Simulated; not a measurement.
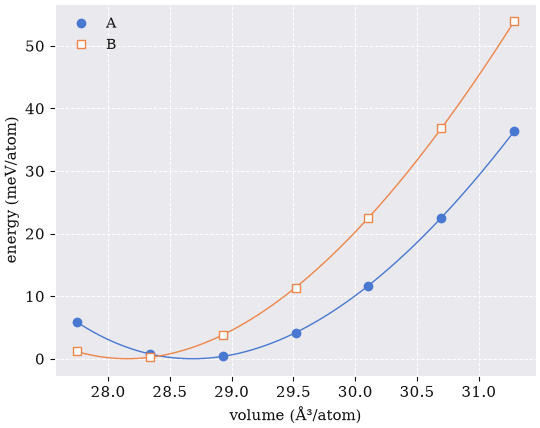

The figure compares two calculations of the energy against volume, each curve from its own zero. The first is for SiTe₂, space group P-3m1 (No. 164).

The cell holds 3 atoms.

Computed with an electronic-structure code: plane-wave DFT, no spin polarisation; energies at scaled volumes of the given cell, shape and fractions fixed, counted from the fit's minimum, third-order Birch-Murnaghan fit. Level: LDA.

| setting | value |
| --- | --- |
| k mesh | 8×8×4 |
| occupations | Fermi–Dirac |
| smearing width | 0.05 eV |
| potentials | built-in PAW |
| wave cutoff | 420 eV |
| density cutoff | 1680 eV |

In the second, the level changes from LDA to PBEsol.

### Which of A and B is the second calculation, and what did the change do?

A. The equilibrium volume rises from 28.16 to 28.68 Å³/atom (+1.8 %) and the bulk modulus falls from 60.5 to 58.0 GPa (−4.1 %).

For both, limits of the calculation: the atomic fractions, and in a volume scan the shape, are frozen while scaling, which makes layered, chain and framework solids too stiff.

V0 and the bulk modulus come from third-order Birch–Murnaghan fits.

Run times: 16 timed runs behind this (inputs of 3 atoms) took 1.5 to 21 s of wall time each (median 2.4 s), on 1 to 2 threads of AMD EPYC 7R43 (Zen 3) or Intel Xeon at 2.3 GHz. The hosts were shared with other jobs. The program was a development build.
